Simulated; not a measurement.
Given this structure:

```
Ba O
1.0
     3.83878    0.00000    0.00000
     0.00000    4.00146    0.00000
     0.00000    0.00000    5.54389
Ba O
2 2
Direct
  0.00000 0.00000 0.00000
  0.50000 0.50000 0.50000
  0.50000 0.50000 0.00000
  0.00000 0.00000 0.50000
```

Work out the structure from the coordinates.

The material is BaO. It is body-centred orthorhombic, space group Immm (No. 71). The cell comprises 2 formula units: 2 Ba, 2 O. Each Ba has six O in an octahedral arrangement at 2.77 Å. O bonds to six Ba in an octahedral arrangement at 2.77 Å. The bonds build a three-dimensional framework.

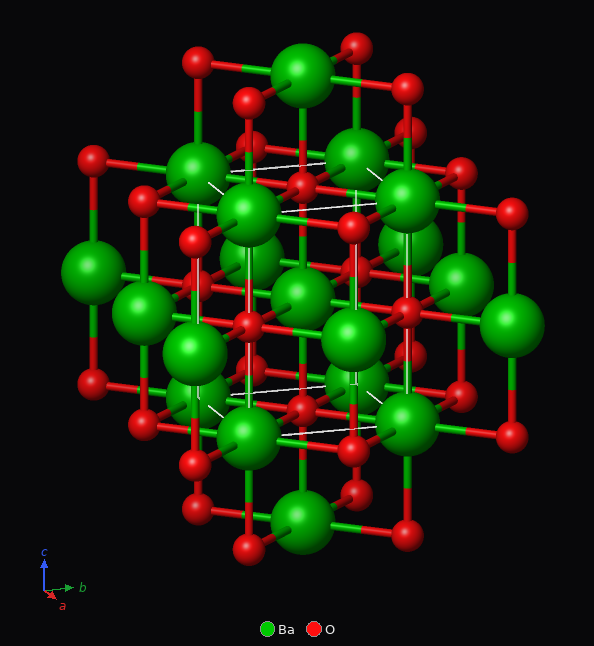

Shown here is a ball-and-stick view of the crystal, taken slightly off an axis. The edges of the conventional unit cell are marked. Bonded neighbours in the next cells are drawn too. Colours: barium green, oxygen red.

It derives from a structure as deposited in the Crystallography Open Database. The cell was then strained or its atoms displaced on purpose. A calculation with the program used it as input.

Timing: the HSE06 single point behind this (2 atoms in its input) took 46 s (wall time) on 4 threads of Arm Neoverse V1, with a peak memory of 1.4 GiB. The host was shared with other jobs. The program was a development build.
